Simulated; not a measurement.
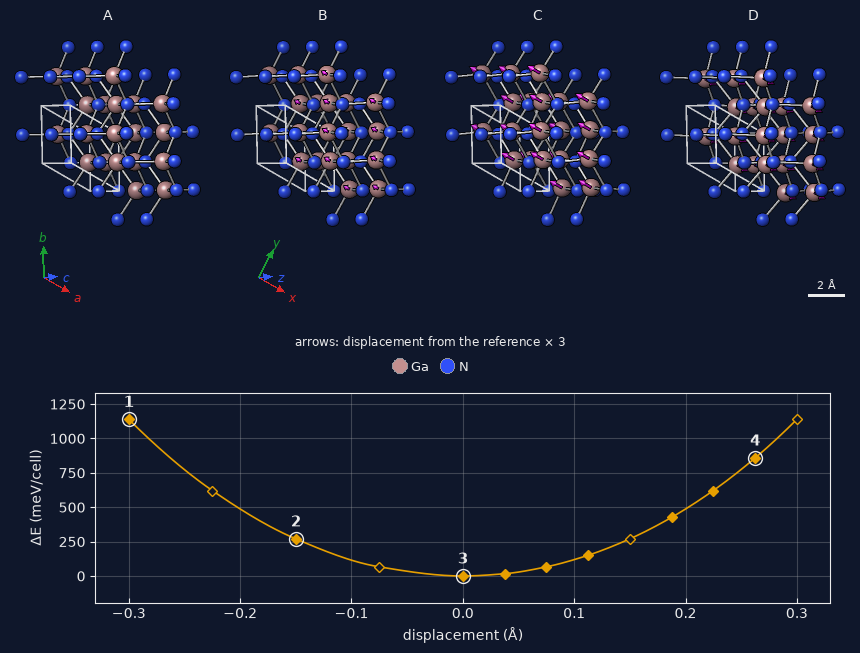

Energy scan for a crystal of GaN (P6_3mc), in which the whole Ga sublattice is shifted rigidly, along Cartesian [1 0 0], all else fixed. The frames are shuffled; the numbered points of the plot belong to them. Hollow markers are points alike by symmetry, not computed again. A ball-and-stick model of the cell of the calculation, repeated 2 × 2 × 2 with one cell outlined, seen along the c axis, with a slight tilt. Purple arrows: displacements from the reference.

Level of theory: DFT PBE, scalar-relativistic, plane waves, PAW. Set-up: plane-wave cutoff 420 eV; k-point mesh 12 × 12 × 6; occupations gaussian; smearing width 0.05 eV; no spin polarisation. Energies (free energies at the smearing named) are counted from the relaxed crystal.

Which frame belongs to which numbered point?

Point 1 is frame C (the displacement −0.30 Å, 1139 meV/cell); 2 is frame B (the displacement −0.15 Å, 270 meV/cell); 3 is frame A (the displacement 0.00 Å, 0 meV/cell); 4 is frame D (the displacement 0.2625 Å, 858 meV/cell). The lowest computed point lies at the displacement 0.00 Å (0 meV/cell). At the ends of the scan the energy is 1139 meV/cell (−0.30 Å) and 1139 meV/cell (0.30 Å). A fit over the points gives a curvature at zero of about 24 eV/Å² per cell. The well is symmetric. At the highest point the shortest interatomic distance is 1.73 Å, against 1.97 Å in the reference. The distortion takes the space group from P6_3mc to Cc.

Run times: 9 of the runs behind this (PBE single point; inputs of 4 atoms) took 2.7 to 11 s of wall time each (median 10 s), on 1 to 2 threads of Arm Neoverse V2 or Intel Xeon 6975P-C (Granite Rapids). Launch command of the longest: `dft run input.yaml --threads 1 --pin off --max-ram 2560MiB --backend cpu --events-out ev --progress --plain --runs-dir out`. The hosts were shared with other jobs. The program was a development build.
